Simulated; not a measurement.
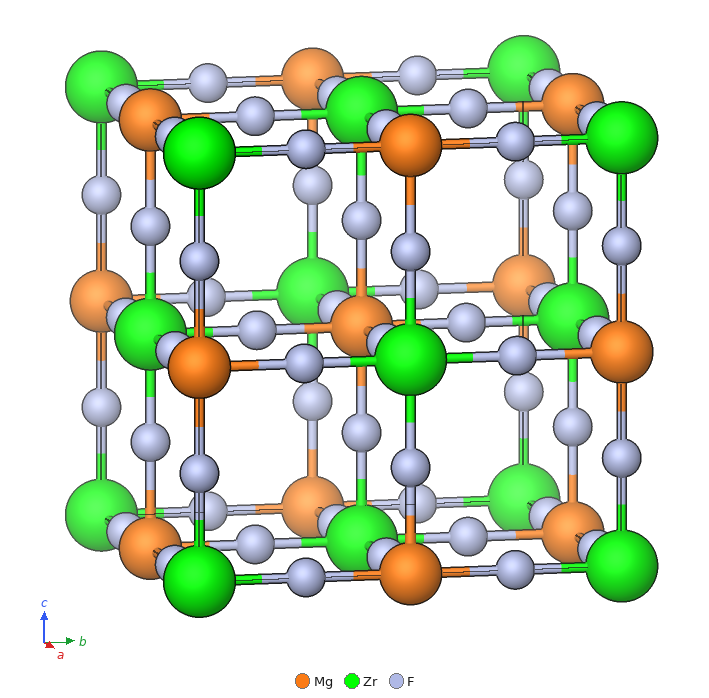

The image is a ball-and-stick drawing of a crystal, viewed slightly off an axis. Lines trace the edges of the conventional unit cell.

MgZrF$_{6}$, space group Fm-3m (No. 225), a = 7.979 Å, b = 7.979 Å, c = 7.979 Å, α = 90.00°, β = 90.00°, γ = 90.00°. It goes back to a structure listed in the Materials Project. Earlier steps of the study, as a rule a relaxation of our own, may have changed the cell and positions, so they can lie some per cent off the listed ones. The program was used for an electronic-structure calculation on it.

This one geometry was computed with an electronic-structure code (DFT, plane waves, PAW) at five levels of theory: HSE06, PBE0, PBE, r2SCAN and PBE with spin-orbit coupling. It was relaxed beforehand with r2SCAN.

Which level gives the highest pressure at this volume, and what does that say about its equilibrium volume?

Answer. Highest: PBE (2.7 GPa) and PBE with spin-orbit coupling (2.6 GPa), which points to the largest equilibrium volume. Lowest, with the smallest volume: HSE06 (-0.1 GPa), PBE0 (-0.1 GPa) and r2SCAN (0.0 GPa). Levels within 0.5 GPa of each other can't be told apart.

How does the band gap change with the level of theory?

Answer. PBE with spin-orbit coupling: a gap of 6.88 eV, direct; PBE: a gap of 6.92 eV, direct; r2SCAN: a gap of 7.60 eV, direct; HSE06: a gap of 9.15 eV, direct; PBE0: a gap of 9.95 eV, direct.

Collect the results in a table.

Answer.
| level | cutoff (eV) | k-mesh of the run's cell | gap (eV) | pressure (GPa) |
| --- | --- | --- | --- | --- |
| HSE06 | 420 | 4×4×4 | 9.15 | -0.1 |
| PBE0 | 420 | 4×4×4 | 9.95 | -0.1 |
| PBE | 420 | 6×6×6 | 6.92 | 2.7 |
| r2SCAN | 500 | 6×6×6 | 7.60 | 0.0 |
| PBE with spin-orbit coupling | 420 | 6×6×6 | 6.88 | 2.6 |

Gaps are taken on the k-mesh or band path of each run.

Time and hardware: 5 timed runs behind this (inputs of 8 atoms) took 3.9 to 61 s of wall time each (median 18 s), on 4 threads of Arm Neoverse V1. For example: PBE band structure, 3.9 s; r2SCAN single point, 5.1 s; HSE06 single point, 60 s; PBE0 single point, 61 s. Launch command: `dft run input.yaml --threads 4 --pin off --max-ram 5529MiB --backend cpu --events-out ev --progress --plain --runs-dir out`. This isn't a like-for-like benchmark. The hosts were shared, so the times are rough. The program was a development build.
